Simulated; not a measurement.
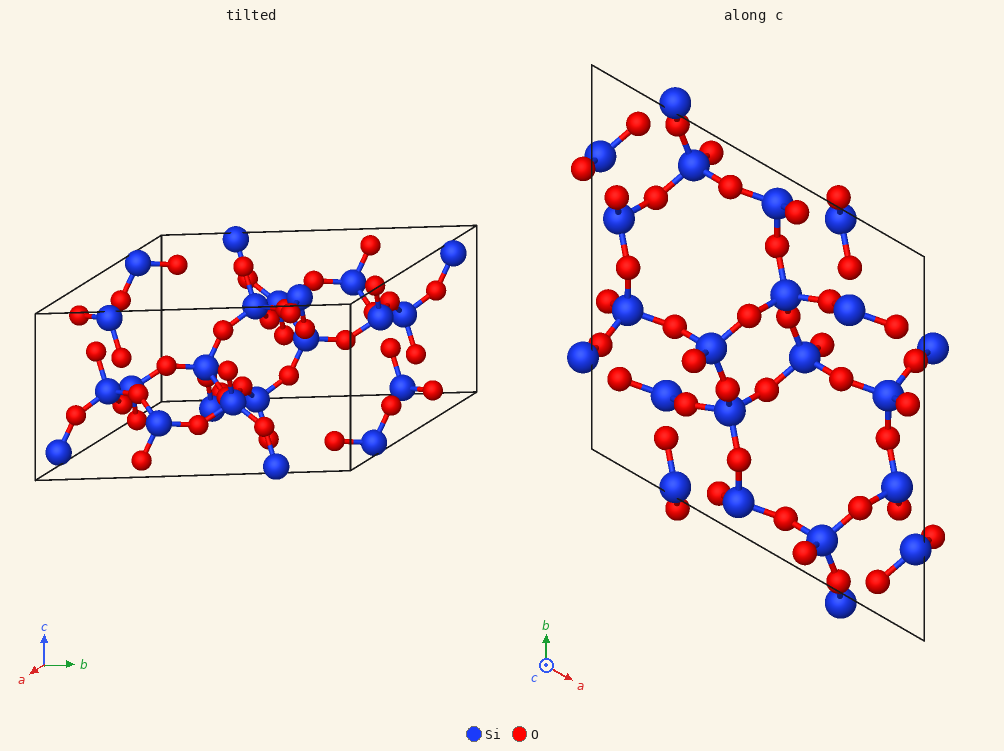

View slightly off an axis and along the c axis, drawn as a ball-and-stick model. The outline marks the conventional unit cell.

The box has a = 12.26 Å, b = 12.26 Å, c = 6.68 Å, α = 90.00°, β = 90.00°, γ = 120.00°.

The composition is SiO₂.

What kind of lattice is this?

Rhombohedral (trigonal R) lattice; the crystal system is trigonal.

What is Si bonded to?

Four O in a tetrahedral arrangement at about 1.6 Å.

Which atoms are bonded to O?

Two Si in a bent arrangement at about 1.6 Å.

The cell started as a structure listed in the Materials Project. It was relaxed at fixed volume with DFT LDA, scalar-relativistic, plane waves, PAW.

The LDA fixed-volume relaxation behind this (18 atoms in its input) needed 49 s (wall time) on 4 threads of Intel Xeon 6975P-C (Granite Rapids), with a peak memory of 1.1 GiB. The host was shared, and the program was a development build.
